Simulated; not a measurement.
Band-structure calculation, with input and output: Ti$_{3}$O$_{4}$

- system: Ti$_{3}$O$_{4}$ (7 atoms in the cell)
- method: DFT PBEsol, scalar-relativistic, plane waves, PAW, no spin polarisation

The structure derives from a Materials Project entry. Figures and captions count atoms from 1; the log counts them from 0 in places.

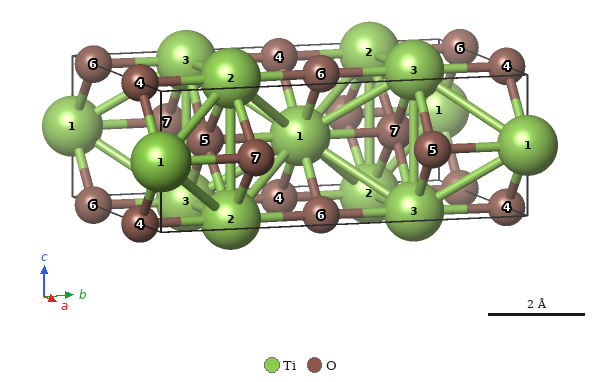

Figure 1. The structure as given in the input (ball-and-stick view of the cell 2 times as large as that of the calculation, set on its symmetry axes, seen slightly off an axis; atoms are numbered from 1 in the order of the input). An atom can appear more than once, as a periodic image.

**Summary**

| quantity | value |
| --- | --- |
| outcome | converged |
| space group (tolerance 0.01 Å) | Cmmm (65) |
| electrons treated | 60 |
| free energy | −9674.9801 eV |
| Fermi energy | 14.605 eV |
| gap on the k-point mesh | none (metallic) |
| pressure | −0.01 GPa |
| largest force (length of the vector) | under 0.001 eV/Å |
| hardware | 2 threads of Intel Xeon (Granite Rapids), 192 GiB of memory available, shared host |
| wall time | 41 s (CPU time 81 s) |
| peak memory | 1 GiB |

**The input**
```yaml
crystal:
  lattice:
    - [2.912816229, -4.0303540212, 0.0]
    - [2.912816229, 4.0303540212, 0.0]
    - [0.0, 0.0, 2.9690273776]
  atoms:
    - { symbol: Ti, position: [0.0, 0.0, 0.5] }
    - { symbol: Ti, position: [0.5, 0.0, 0.0] }
    - { symbol: Ti, position: [0.0, 0.5, 0.0] }
    - { symbol: O, position: [0.7627833111, 0.7627833111, 0.0] }
    - { symbol: O, position: [0.2588765549, 0.7411234451, 0.5] }
    - { symbol: O, position: [0.2372166889, 0.2372166889, 0.0] }
    - { symbol: O, position: [0.7411234451, 0.2588765549, 0.5] }
basis:
  ecutwfc: 420
kpoints:
  mp_grid: { grid: [8, 8, 12] }
  band_path:
    path:
      - [[0.0, 0.0, 0.0], [-0.5, 0.5, 0.0], [-0.38058094, 0.61941906, 0.0]]
      - [[0.38058094, 0.38058094, 0.0], [0.0, 0.0, 0.0], [0.0, 0.0, 0.5], [0.38058094, 0.38058094, 0.5]]
      - [[-0.38058094, 0.61941906, 0.5], [-0.5, 0.5, 0.5], [-0.5, 0.5, 0.0]]
      - [[0.0, 0.0, 0.0], [0.0, 0.5, 0.0], [0.0, 0.5, 0.5], [0.0, 0.0, 0.5], [-0.5, 0.5, 0.5]]
    npoints: 14
hamiltonian:
  xc: pbesol
scf:
  occupations: { method: gaussian, width: 0.1 }
  n_extra_bands: 17
output:
  forces: true
  stress: true
  eigenvalues: true
  populations: true
  dos: { projected: true, de: 0.02, nscf_kmesh: { grid: [12, 12, 18] } }
  bader: true
  write_density: true
  write_potential: true
  elf: true
  volumetric_format: npy
```

Command:
```bash
dft run input.yaml --threads 2 --pin off --max-ram 5120MiB --backend cpu --events-out ev --progress --plain --runs-dir out
```

**Output**
```
scf.n_extra_bands = 17 over 30 filled bands (N_el = 60.0): the run solves 47 bands
Engine: dft, x86_64-unknown-linux-gnu
Pseudopotentials: kind: paw
Pseudopotential: Ti, paw, valence charge 12, recommended cutoff 420 eV (normal), Ti.paw
Pseudopotential: O, paw, valence charge 6, recommended cutoff 420 eV (normal), O.paw
Functional definition: PBEsol
  exchange = pbesol_x
  correlation = pbesol_c
Crystal: 7 atoms, lattice volume = 69.711 Å³
Basis set: ecut = 420 eV, 1341 PW (Γ), exchange–correlation on 72×72×40 points (8 copies of the dense FFT grid, shifted against one another)
Bands: 47, of which v1, the nominal top of the filled ones, is band 30 counted from 1 (29 counted from 0)
Symmetry: 8 space group operations
Space group: Cmmm (ITA 65), of the structure as read, at distance tolerance 4.1e-5 Å
k-points: 147 of 768
Non-local potential: Ti, projectors of the file, l = 0: 3, l = 1: 2, l = 2: 3, l = 3: 1
Non-local potential: O, projectors of the file, l = 0: 2, l = 1: 2, l = 2: 1
PAW form: soft (Blöchl's): semilocal exchange-correlation on the pseudo side does not see the compensation charge
PAW frozen core: Ti, regenerated for the run's functional, and the local potential with it (the file was generated under x = pbe(κ = 0.804, μ = 0.2195149727645171), c = pbe(β = 0.06672455060314922))
PAW frozen core: O, regenerated for the run's functional, and the local potential with it (the file was generated under x = pbe(κ = 0.804, μ = 0.2195149727645171), c = pbe(β = 0.06672455060314922))
PAW one-centre angular grid: Ti, 590 points (default); XC on 64 Gauss nodes
PAW one-centre angular grid: O, 110 points (default); XC on 64 Gauss nodes
Initial density: superposition of atomic densities (neutral atoms: chi_scale 0, normalization atom), corrected by the library's trained network
Initial wavefunctions: pseudopotential atomic-orbital guess
Functional: x = pbesol(κ = 0.804, μ = 0.12345679012345678), c = pbesol(β = 0.046)
SCF iter   1: F=—  HF=-9675.028816 eV  |F-HF|=—  |Δ(HF+E_count)|=         —  Δρ=1.81e-2  dr2=1.76e-1  ethr=1.77e-3  ⟨swp⟩=5.5  Hψ=28351  notcnv=0  defer=122
preconditioner: auto → LDOS  [metal: Δε(μ)=0.003 eV  Ē_g=12.482 eV  σ=0.100 eV  W_gap=0.02  n_scr=26 (ndim 8)  ℏωp=26.7 eV  f_vac=0.039  D(μ)=3.13/eV (n_scr^D=30)  β→1.0]
SCF iter   2: F=—  HF=-9675.010495 eV  |F-HF|=—  |Δ(HF+E_count)|=   1.83e-2  Δρ=1.53e-2  dr2=1.02e-1  ethr=2.93e-4  ⟨swp⟩=2.0  Hψ=11964  notcnv=0  defer=1266
SCF iter   3: F=—  HF=-9674.980216 eV  |F-HF|=—  |Δ(HF+E_count)|=   3.03e-2  Δρ=9.97e-4  dr2=4.58e-4  ethr=1.70e-4  ⟨swp⟩=2.0  Hψ=9522  notcnv=0  defer=1266
SCF iter   4: F=—  HF=-9674.980221 eV  |F-HF|=—  |Δ(HF+E_count)|=   5.34e-6  Δρ=3.57e-4  dr2=6.33e-5  ethr=7.63e-7  ⟨swp⟩=2.3  Hψ=10331  notcnv=0  defer=1266
SCF iter   5: F=—  HF=-9674.980148 eV  |F-HF|=—  |Δ(HF+E_count)|=   7.30e-5  Δρ=5.04e-5  dr2=1.14e-6  ethr=1.05e-7  ⟨swp⟩=2.1  Hψ=8103  notcnv=0  defer=1266
SCF iter   6: F=-9674.980149 eV  HF=-9674.980149 eV  |F-HF|=5.20e-9  |Δ(HF+E_count)|=   7.12e-7  Δρ=1.40e-5  dr2=6.65e-8  ethr=1.67e-10  ⟨swp⟩=15.3  Hψ=49766  notcnv=0
SCF 1 converged in 6 iterations: F = -9674.980149 eV  dr2 = 6.65e-8
  greatest PAW one-centre occupation: 0.999 electrons in one spin orbital (limit 2), on the Ti atom at site 0 (counted from 0), in its partial waves of l = 0
NSCF: frozen V_eff on 158 k-points
NSCF: frozen V_eff on 430 k-points
SCF converged after 6 iterations
Free energy (F): -9674.980149 eV
Harris-Foulkes:  -9674.980149 eV  (|F-HF|=5.20e-9)
Internal energy: -9674.964595 eV  (E = F + TS)
E sigma→0 (E₀):  -9674.972372 eV
Entropy (-TS):   -0.015554 eV (-2.222 meV/atom)
Fermi energy:    14.604754 eV
--- Per-component energies (eV) ---
  E_band       = -406.810959
  E_kinetic    = 1528.179334
  E_local      = -3692.153409  (includes V_loc(G=0)·N_el)
  E_nonlocal   = 218.149098
  E_hartree    = 1468.935656
  E_xc         = -586.884138
  E_vxc        = -745.916930  (∫ρ·V_xc dr)
  E_paw        = -3676.395071  (= ΣΔE_a)
  E_vpaw       = -652.948692  (= ΣTr[D̂ρ^β])
  E_aug_tail   = 0.010088  (compensation charges beyond the density's cutoff)
  E_ewald      = -4935.365457
  E_core_change = 0.559305  (= ΣΔE_core)
  E_smearing   = -0.015554  (= −TS)
  E_closure    = 0.000000  (closes the sum)
  Σ components = -9674.980149   (vs F -9674.980149, Δ=0.00e0)
--- Forces (eV/Å), atoms counted from 1 ---
  atom   1  Ti    -0.00000000     0.00000000     0.00000000
  atom   2  Ti     0.00000000     0.00000000     0.00000000
  atom   3  Ti    -0.00000000    -0.00000000     0.00000000
  atom   4  O     -0.00040946     0.00000000     0.00000000
  atom   5  O      0.00000000    -0.00049549     0.00000000
  atom   6  O      0.00040946     0.00000000     0.00000000
  atom   7  O      0.00000000     0.00049549     0.00000000
  max |Σ_I F_I| component: 1.08e-19 eV/Å
--- Stress (GPa, compression-positive) ---
       -0.007776       0.000000       0.000000
        0.000000      -0.007567       0.000000
        0.000000       0.000000      -0.002054
  P = ⅓ Tr σ = -0.0058 GPa (-0.058 kbar)
--- Band table (eV; the first three rows and the last of 147) ---
  k-point 0: bands = ["-43.3030", "-43.2337", "-43.0160", "-20.2199", "-20.0391", "-19.7395", "-19.5908", "-19.4987", "-19.4605", "-19.3571", "-19.3278", "-19.1922", "-6.8217", "-5.8122", "-5.3554", "-4.7022", "5.5425", "5.9421", "7.2224", "7.3851", "7.7062", "8.3122", "8.8130", "9.1547", "9.2995", "10.3885", "10.4635", "10.6778", "11.9748", "14.1543", "14.5760", "15.0174", "15.4798", "15.9495", "16.1226", "16.1376", "16.2771", "16.7348", "16.7906", "17.8170", "18.4723", "18.5759", "19.1051", "19.6330", "20.6676", "21.1503", "24.8945"]
  k-point 1: bands = ["-43.2991", "-43.2312", "-43.0144", "-20.2036", "-20.0242", "-19.7342", "-19.6191", "-19.4950", "-19.4854", "-19.3642", "-19.3629", "-19.2007", "-6.7514", "-5.7694", "-5.3983", "-4.7266", "5.6553", "6.0357", "7.2496", "7.4168", "7.7273", "8.2508", "8.7894", "8.8874", "9.1611", "10.2015", "10.2918", "10.6525", "12.2635", "14.1985", "14.5977", "15.1430", "15.7522", "15.9687", "16.0082", "16.1620", "16.3230", "16.6684", "16.6988", "17.9062", "18.3869", "18.6721", "18.8152", "19.5615", "21.1101", "21.5782", "24.9831"]
  k-point 2: bands = ["-43.2885", "-43.2244", "-43.0103", "-20.1574", "-19.9814", "-19.7195", "-19.6952", "-19.5530", "-19.4852", "-19.4629", "-19.3807", "-19.2256", "-6.5554", "-5.6543", "-5.5145", "-4.7936", "5.9720", "6.3044", "7.3168", "7.5040", "7.7974", "8.1283", "8.1426", "8.7915", "8.8605", "9.6133", "10.0325", "10.5608", "12.9320", "14.3265", "14.6605", "15.3885", "15.7445", "15.9040", "16.2607", "16.4422", "16.4710", "16.4945", "16.5220", "18.0271", "18.2674", "18.2886", "19.0917", "19.3586", "22.0510", "22.6149", "25.2112"]
  k-point 146: bands = ["-43.2424", "-43.1975", "-42.9941", "-20.2414", "-20.1039", "-19.9003", "-19.7904", "-19.6768", "-19.4501", "-19.4442", "-19.4371", "-19.2383", "-6.2122", "-5.5901", "-5.3827", "-4.7367", "5.4589", "6.0000", "7.2903", "7.4215", "7.4252", "7.4915", "8.9327", "9.1475", "9.4876", "9.6474", "9.6578", "9.6754", "12.2030", "12.4857", "15.7890", "16.1109", "16.3113", "16.3323", "16.7125", "16.7780", "16.8284", "16.8289", "16.8837", "18.2945", "18.5252", "19.0139", "19.6123", "20.8409", "21.1416", "24.3606", "25.2641"]
--- Löwdin populations: 7 sites ---
  site symbol       q [e]
     0     Ti     11.1032
     1     Ti     11.0553
     2     Ti     11.0553
     3      O      6.6387
     4      O      6.6377
     5      O      6.6387
     6      O      6.6377
  spilling = 0.003886 (of n_electrons = 60.000000)
--- Bader charges: 7 sites ---
  site symbol  charge [e]  shift [e]
     0     Ti      1.7165     0.0015
     1     Ti      1.7744     0.0012
     2     Ti      1.7744     0.0012
     3      O     -1.2758     0.0013
     4      O     -1.3568     0.0006
     5      O     -1.2758     0.0013
     6      O     -1.3568     0.0006
  estimated error of the sums over rays = 5.7e-4 e
```

**File bader_charges.tsv**
```
# site	symbol	x_ang	y_ang	z_ang	partial_charge_e	electrons	volume_ang3	relative_density_drop	shared_charge_e	partial_wave_shift_e
# quadrature_error_electrons = 5.7e-4
0	Ti	0.0000	0.0000	1.4845	1.71649	20.28351	7.92	-	1.71649	0.00149
1	Ti	1.4564	-2.0152	0.0000	1.77435	20.22565	8.18	-	1.77435	0.00120
2	Ti	1.4564	2.0152	0.0000	1.77436	20.22564	8.18	-	1.77436	0.00120
3	O	4.4437	0.0000	0.0000	-1.27577	9.27577	11.69	-	-1.27577	0.00135
4	O	2.9128	1.9436	1.4845	-1.35683	9.35683	11.03	-	-1.35683	0.00060
5	O	1.3819	0.0000	0.0000	-1.27577	9.27577	11.69	-	-1.27577	0.00135
6	O	2.9128	-1.9436	1.4845	-1.35683	9.35683	11.03	-	-1.35683	0.00060
```

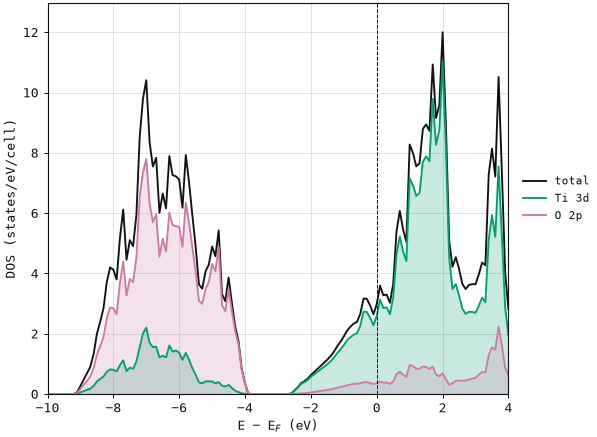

Figure 2. Density of states (projected on Löwdin-orthogonalised atomic shells), with energies from the Fermi level. There are states at the Fermi level: a metal at this level of theory.

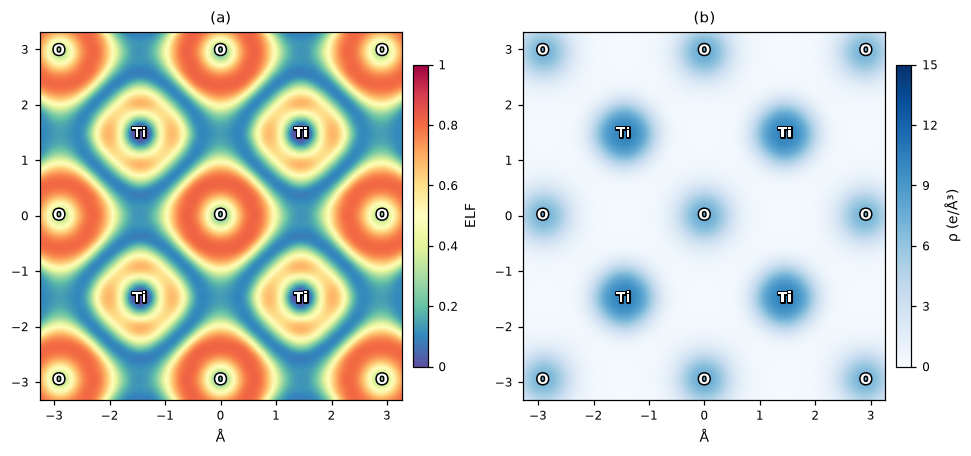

Figure 3. (a) electron localisation function; (b) valence electron density on the (010) plane of the conventional cell. Ti–Ti (2.91 Å): the density is about 0.19 e/Å³ at the midpoint; the ELF is about 0.15 at the midpoint (no localised pair between them). Ti–O (2.08 Å): ρ is about 0.49 e/Å³ halfway; the ELF is about 0.15 at the midpoint; no shared pair; the contact is polar. Ti–Ti (2.97 Å): ρ at the midpoint is about 0.18 e/Å³; the ELF is about 0.10 at the midpoint (no shared electron pair). Away from the nuclei the density in this plane falls to 0.18 e/Å³ at its lowest. The strong features right at Ti lie inside the PAW spheres (semicore, d or f shells) and say nothing about bonding. The plotted fields are those of the smooth pseudo-waves, so they aren't physical inside the PAW spheres.

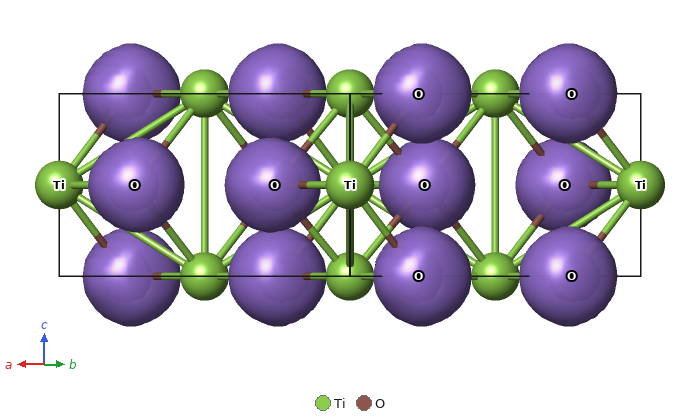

Figure 4. Isosurface of the electron localisation function at 0.75 (purple), seen along [110]. Only the valence region is drawn (cores and ρ < 0.01 e/Å³ removed). Sticks mark near contacts. The outline is the cell set on symmetry axes. Values along some short contacts: Ti–O (2.02 Å): the ELF is about 0.15 at the midpoint (no shared pair; the contact is polar). Ti–Ti (2.90 Å): the ELF is about 0.15 at the midpoint; no localised pair between them.
